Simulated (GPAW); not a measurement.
System: SiO2, space group P3_121 (No. 152), 9 atoms in the cell.

```cif
data_structure
_symmetry_space_group_name_H-M 'P3_121'
_symmetry_Int_Tables_number 152
_cell_length_a 4.9150
_cell_length_b 4.9150
_cell_length_c 5.4313
_cell_angle_alpha 90.000
_cell_angle_beta 90.000
_cell_angle_gamma 120.000
_cell_volume 113.63
loop_
_atom_site_label
_atom_site_type_symbol
_atom_site_symmetry_multiplicity
_atom_site_Wyckoff_symbol
_atom_site_fract_x
_atom_site_fract_y
_atom_site_fract_z
_atom_site_occupancy
Si1 Si 3 a 0.46891 0.00000 0.33333 1
O1 O 6 c 0.85583 0.58661 0.88178 1
```

Level of theory: r2SCAN, GPAW PAW data sets (gpaw-data 1.2.1), no spin polarisation, no spin-orbit coupling, 4×4×4 k mesh, 800 eV cutoff; code GPAW 26.7.0.

Predict the main features of the band structure. The path is Γ–M–K–Γ–A–L–H–A|L–M|K–H.

An insulator. The gap along this path is 6.68 eV and indirect, from the valence-band top at K to the conduction-band bottom at Γ; the smallest direct gap is 6.97 eV, between Γ and A. At M the top valence band lies only 0.04 eV lower. The top valence level at K is a single band, not degenerate (spin aside). The top valence band spans 0.6 eV and the lowest conduction band 3.4 eV. The direct gaps are 10.68 eV at H, 9.71 eV at K and 9.09 eV at M.

The PAW data sets were made with another functional. LDA, GGA and most meta-GGA functionals understate gaps. The cell is at 3 GPa in this functional.

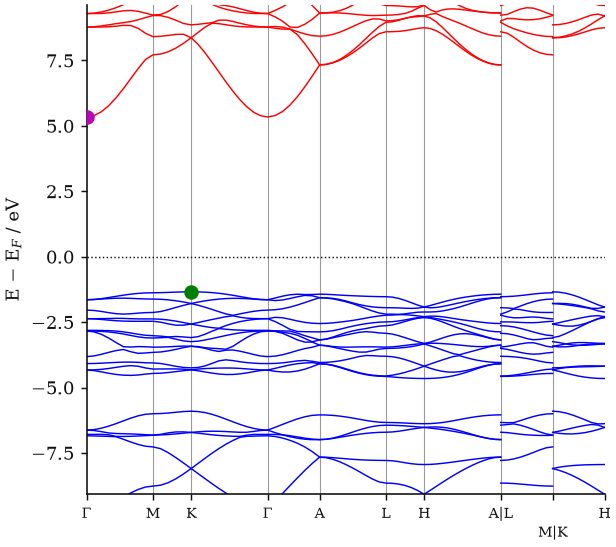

Band structure. Energies are counted from the Fermi level.

The r2SCAN band structure behind this (9 atoms in its input) took 19 min of wall time on one thread of Arm Neoverse V2. The host was shared with other jobs, which can slow a run.
